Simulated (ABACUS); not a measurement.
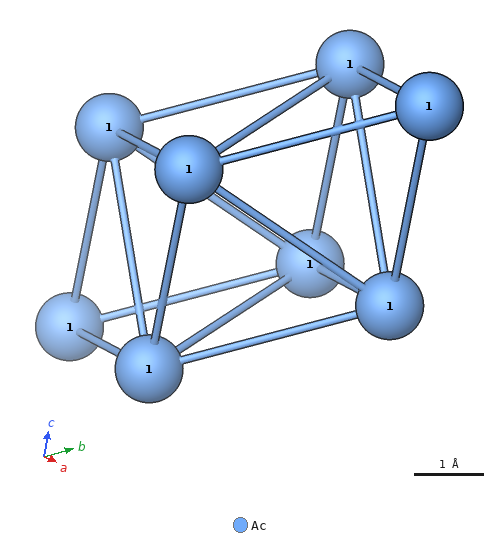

Figure 1. The input geometry (ball-and-stick view of the reduced cell, seen slightly off an axis; atoms are numbered from 1 in the order of the input).

**Elastic calculation of Ac (part 1 of 2)**

- system: Ac (1 atom in the cell)
- method: Kohn-Sham DFT of a periodic cell, PBEsol, PseudoDojo NC SR 0.4.1 PBEsol standard, unnamed-code NC actinides, no spin polarisation (ABACUS 3.10.1)

The structure derives from an entry of the Crystallography Open Database. It belongs to a series of runs on one base structure; here: Voigt strain 4 of 0.005.

Log
```
ABACUS v3.10.1

               Atomic-orbital Based Ab-initio Computation at UStc

 ------------------------------------------------------------------------------------

 READING GENERAL INFORMATION
                           global_out_dir = OUT.Ac/
                           global_in_card = INPUT
                               pseudo_dir = ./
                              orbital_dir =
                                    DSIZE = 4
                                    GSIZE = 1

 READING UNITCELL INFORMATION
                                    ntype = 1
                  lattice constant (Bohr) = 1.88973
              lattice constant (Angstrom) = 1

 READING ATOM TYPE 1
                               atom label = Ac
                      L=0, number of zeta = 1
                      L=1, number of zeta = 1
                      L=2, number of zeta = 1
             number of atom for this type = 1

                        TOTAL ATOM NUMBER = 1
DIRECT COORDINATES
    atom                   x                   y                   z     mag                  vx                  vy                  vz
taud_Ac1            0.0000000000        0.0000000000        0.0000000000  0.0000        0.0000000000        0.0000000000        0.0000000000

                          Volume (Bohr^3) = 252.733
                             Volume (A^3) = 37.4512

 Lattice vectors: (Cartesian coordinate: in unit of a_0)
                   +0            +2.66214            +2.66214
              +2.6555         +0.00663875             +2.6555
              +2.6555             +2.6555         +0.00663875
 Reciprocal vectors: (Cartesian coordinate: in unit of 2 pi/a_0)
            -0.188288           +0.187819           +0.187819
            +0.188288            -0.18876            +0.18876
            +0.188288            +0.18876            -0.18876
 The esolver type has been set to : ksdft_pw

                PAO radial cut off (Bohr) = 7

 Read in pseudopotential file is Ac.upf
                     pseudopotential type = NC
          exchange-correlation functional = PBESOL
                 nonlocal core correction = 1
                        valence electrons = 29
                                     lmax = 3
                           number of zeta = 7
                     number of projectors = 10
                           L of projector = 0
                           L of projector = 0
                           L of projector = 0
                           L of projector = 1
                           L of projector = 1
                           L of projector = 1
                           L of projector = 2
                           L of projector = 2
                           L of projector = 3
                           L of projector = 3
     initial pseudo atomic orbital number = 19

 SETUP THE ELECTRONS NUMBER
            electron number of element Ac = 29
      total electron number of element Ac = 29
            AUTOSET number of electrons:  = 29
                           occupied bands = 15
                                   NBANDS = 19
                                   NLOCAL = 9

%%%%%%%%%%%%%%%%%%%%%%%%%%%%%%%%%%%%%%%%%%%%%%%%%%%%%%%%%%%%%%%%%%%%%%%%%%%%%%%%%%%%%%%%%%%%%%%%%%%%%%%%%%
 Warning: the number of valence electrons in pseudopotential > 3 for Ac: [Rn] 6d1 7s2
 Pseudopotentials with additional electrons can yield (more) accurate outcomes, but may be less efficient.
 If you're confident that your chosen pseudopotential is appropriate, you can safely ignore this warning.
%%%%%%%%%%%%%%%%%%%%%%%%%%%%%%%%%%%%%%%%%%%%%%%%%%%%%%%%%%%%%%%%%%%%%%%%%%%%%%%%%%%%%%%%%%%%%%%%%%%%%%%%%%

 SETUP THE PLANE WAVE BASIS
 energy cutoff for charge/potential (unit:Ry) = 452
            fft grid for charge/potential = [ 50, 50, 50 ]
                        fft grid division = [ 1, 1, 1 ]
        big fft grid for charge/potential = [ 50, 50, 50 ]
                                     nbxx = 125000
                                     nrxx = 125000

 SETUP PLANE WAVES FOR CHARGE/POTENTIAL
                    number of plane waves = 40927
                         number of sticks = 1565

 PARALLEL PW FOR CHARGE/POTENTIAL
     PROC   COLUMNS(POT)             PW
        1           1565          40927
 --------------- sum -------------------
        1           1565          40927
                            number of |g| = 5556
                                  max |g| = 40.8814
                                  min |g| = 0

----------- Double Check Mixing Parameters Begin ------------
mixing_type: broyden
mixing_beta: 0.7
mixing_gg0: 1
mixing_gg0_min: 0.1
mixing_ndim: 8
----------- Double Check Mixing Parameters End ------------

 LATTICE VECTORS: (CARTESIAN COORDINATE: IN UNIT OF A0)
                   +0            +2.66214            +2.66214
              +2.6555         +0.00663875             +2.6555
              +2.6555             +2.6555         +0.00663875
                       right hand lattice = 1
                                   NORM_A = 3.76483
                                   NORM_B = 3.75545
                                   NORM_C = 3.75545
                           ALPHA (DEGREE) = 59.8346
                           BETA  (DEGREE) = 59.9173
                           GAMMA (DEGREE) = 59.9173

 The lattice vectors have been changed (STRU_SIMPLE.cif)

(for optimal symmetric configuration:)
                             BRAVAIS TYPE = 9
                     BRAVAIS LATTICE NAME = 09. Orthorhombic I (body-centered)
                                    ibrav = 9
                                    IBRAV = 9
                                  BRAVAIS = BODY CENTERED ORTHORHOMBIC CELL
                       LATTICE CONSTANT A = 3.74606
                                B/A RATIO = 1.00501
                                C/A RATIO = 1.41776
Original cell was already a primitive cell.
                        ROTATION MATRICES = 8
              PURE POINT GROUP OPERATIONS = 8
                   SPACE GROUP OPERATIONS = 8
                                       C2 = 3
                                       C3 = 0
                                       C4 = 0
                                       C6 = 0
                                       S1 = 3
                                       S3 = 0
                                       S4 = 0
                                       S6 = 0
                              POINT GROUP = D_2h
                                       C2 = 3
                                       C3 = 0
                                       C4 = 0
                                       C6 = 0
                                       S1 = 3
                                       S3 = 0
                                       S4 = 0
                                       S6 = 0
               POINT GROUP IN SPACE GROUP = D_2h

 SETUP K-POINTS
                                    nspin = 1
                   Input type of k points = Monkhorst-Pack(Gamma)
                                   nkstot = 729
                       right hand lattice = 1
(for reciprocal lattice: )
                             BRAVAIS TYPE = 10
                     BRAVAIS LATTICE NAME = 10. Orthorhombic F (face-centered)
                                    ibrav = 10
                       right hand lattice = 1
(for k-lattice: )
                             BRAVAIS TYPE = 10
                     BRAVAIS LATTICE NAME = 10. Orthorhombic F (face-centered)
                                    ibrav = 10
                       right hand lattice = 1
                        ROTATION MATRICES = 8
                               nkstot_ibz = 125
K-POINTS REDUCTION ACCORDING TO SYMMETRY
     IBZ    DIRECT_X    DIRECT_Y    DIRECT_Z  WEIGHT  ibz2bz
       1  0.00000000  0.00000000  0.00000000  0.0014       0
       2  0.11111111  0.11111111  0.11111111  0.0055       1
       3  0.22222222  0.22222222  0.22222222  0.0055       2
       4  0.33333333  0.33333333  0.33333333  0.0055       3
       5  0.44444444  0.44444444  0.44444444  0.0055       4
       6  0.00000000  0.11111111  0.00000000  0.0055       9
       7  0.11111111  0.11111111  0.00000000  0.0055      10
       8  0.22222222  0.22222222  0.11111111  0.0110      11
       9  0.33333333  0.33333333  0.22222222  0.0110      12
      10  0.44444444  0.44444444  0.33333333  0.0110      13
      11  0.44444444 -0.44444444  0.44444444  0.0110      14
      12  0.33333333  0.44444444  0.33333333  0.0110      15
      13  0.22222222  0.22222222  0.33333333  0.0110      16
      14  0.11111111  0.22222222  0.11111111  0.0110      17
      15  0.00000000  0.22222222  0.00000000  0.0055      18
      16  0.11111111  0.22222222  0.00000000  0.0110      19
      17  0.22222222  0.22222222  0.00000000  0.0055      20
      18  0.33333333  0.11111111  0.33333333  0.0110      21
      19  0.44444444  0.44444444  0.22222222  0.0110      22
      20  0.44444444 -0.33333333  0.44444444  0.0110      23
      21  0.33333333 -0.44444444  0.33333333  0.0110      24
      22  0.22222222  0.44444444  0.22222222  0.0110      25
      23  0.11111111  0.33333333  0.11111111  0.0110      26
      24  0.00000000  0.33333333  0.00000000  0.0055      27
      25  0.11111111  0.33333333  0.00000000  0.0110      28
      26  0.22222222  0.33333333  0.00000000  0.0110      29
      27  0.33333333  0.33333333  0.00000000  0.0055      30
      28  0.44444444  0.44444444  0.11111111  0.0110      31
      29  0.44444444 -0.22222222  0.44444444  0.0110      32
      30  0.33333333 -0.33333333  0.33333333  0.0110      33
[... 95 further k points ...]

                               nkstot now = 125
[... K-POINTS DIRECT COORDINATES: 125 rows ...]

           k-point number in this process = 32
       minimum distributed K point number = 31
[... stars of the k points ...]

[... K-POINTS CARTESIAN COORDINATES: 32 rows ...]

[... K-POINTS DIRECT COORDINATES: 32 rows ...]

 SETUP PLANE WAVES FOR WAVE FUNCTIONS
     energy cutoff for wavefunc (unit:Ry) = 113
              fft grid for wave functions = [ 50, 50, 50 ]
                    number of plane waves = 6603
                         number of sticks = 463

 PARALLEL PW FOR WAVE FUNCTIONS
     PROC   COLUMNS(POT)             PW
        1            463           6603
 --------------- sum -------------------
        1            463           6603

 SETUP NONLOCAL PSEUDOPOTENTIALS IN PLANE WAVE BASIS
 Ac non-local projectors:
 projector 1 L=0
 projector 2 L=0
 projector 3 L=0
 projector 4 L=1
 projector 5 L=1
 projector 6 L=1
 projector 7 L=2
 projector 8 L=2
 projector 9 L=3
 projector 10 L=3
      TOTAL NUMBER OF NONLOCAL PROJECTORS = 36

 Init Non-Local PseudoPotential table :
 Init Non-Local-Pseudopotential done.

                                     npwx = 5133

 Make real space PAO into reciprocal space.
       max mesh points in Pseudopotential = 701
     dq(describe PAO in reciprocal space) = 0.01
                                    max q = 1280

 number of pseudo atomic orbitals for Ac is 7
WARNING: norm of atomic wavefunction # 3 of atomic type Ac is 0.973397, renormalized
WARNING: norm of atomic wavefunction # 5 of atomic type Ac is 0.999995, renormalized
WARNING: norm of atomic wavefunction # 7 of atomic type Ac is 0.983721, renormalized

 -------------------------------------------
 SELF-CONSISTENT
 -------------------------------------------
                                 init_chg = atomic

 PW ALGORITHM --------------- ION=   1  ELEC=   1--------------------------------

 Notice: Threshold on eigenvalues was too large.
 hsover_error=0.29 > DRHO=0.0384238
 Origin diag ethr = 0.01
 New diag ethr = 0.000132496
```

The command was `OMP_NUM_THREADS=1 mpirun -np 4 abacus > log`.
